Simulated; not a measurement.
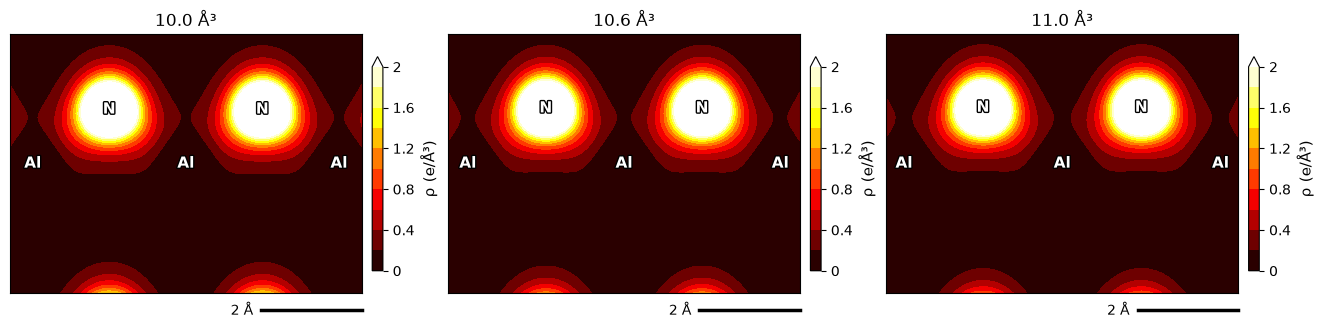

AlN. The valence pseudo-density of cells scaled evenly to different volumes (given per atom above each panel), on the (011̄) plane of each (indices in the axes of the cell below), at one length scale and on one colour scale.

A structure from a database of computed crystals, not necessarily the ambient phase.

Method: Kohn-Sham DFT of a periodic cell, PBE, built-in PAW large core.

The density is the valence pseudo-density of a PAW calculation; it isn't the true density close to the nuclei.

The largest cell:

```cif
data_structure
_symmetry_space_group_name_H-M 'P 1'
_symmetry_Int_Tables_number 1
_cell_length_a 3.1492
_cell_length_b 3.1492
_cell_length_c 3.1492
_cell_angle_alpha 60.000
_cell_angle_beta 60.000
_cell_angle_gamma 60.000
_cell_volume 22.08
loop_
_atom_site_label
_atom_site_type_symbol
_atom_site_fract_x
_atom_site_fract_y
_atom_site_fract_z
_atom_site_occupancy
Al1 Al 0.00000 0.00000 0.00000 1
N1 N 0.25000 0.25000 0.25000 1
```

| volume (Å³/atom) | Al–N contact in the plane (Å) | ρ at its midpoint (e/Å³) | pressure (GPa) | gap on the mesh (eV) | 
| --- | --- | --- | --- | --- |
| 10.00 | 1.866 | 0.710 | 14.2 | 3.35 | 
| 10.63 | 1.904 | 0.669 | 0.8 | 3.31 | 
| 10.83 | 1.916 | ? | ? | ? | 
| 11.04 | 1.928 | 0.644 | −6.2 | 3.29 | 

> What values belong in the row with question marks?

Over the known rows ln ρ falls by 1.57 per Å of Al–N distance (a least-squares line), which gives 0.656 e/Å³ at 1.916 Å; the calculation gives 0.656 e/Å³. For the pressure, a straight line in volume between the neighbouring rows gives −2.6 GPa; the calculation gives −2.8. For the gap on the mesh, a straight line in volume between the neighbouring rows gives 3.30 eV; the calculation gives 3.30.

Timing: 4 timed runs behind this (PBE single point; inputs of 2 atoms) needed 0.66 to 0.71 s of wall time each, on 2 threads of Intel Xeon at 2.6 GHz (Ice Lake). Launch command: `dft run input.yaml --threads 2 --pin off --max-ram 5120MiB --backend cpu --events-out ev --progress --plain --runs-dir out`. The hosts were shared, and the program was a development build.
